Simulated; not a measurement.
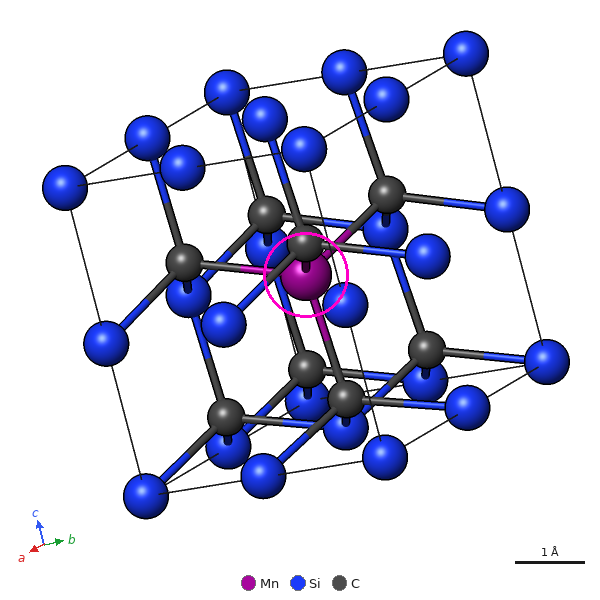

Drawn in the ball-and-stick manner and seen slightly off an axis. The supercell is drawn as a box. The host is SiC, in a cell of 16 sites, and the cell carries a charge of +1. A ring marks the defect's site.

> What imperfection does the supercell contain?

Manganese on a silicon site (a substitutional impurity). It is bonded to four C in a tetrahedral arrangement at about 1.9 Å.

Method: DFT PBE, scalar-relativistic, plane waves, PAW; 420 eV cutoff, a 4×4×4 grid in reciprocal space, Gaussian smearing of 0.01 eV, collinear spins.

> Is a magnetic moment found?

Yes, a net moment of 2.0 μB per cell in this solution.

The atoms were relaxed in the host's cell with DFT PBE, scalar-relativistic, plane waves, PAW.

The PBE relaxation behind this (16 atoms in its input) took 8 s of wall time on 4 threads of Arm Neoverse V2, with a peak memory of 0.61 GiB. The machine was shared, so the time is rough. The program was a development build.
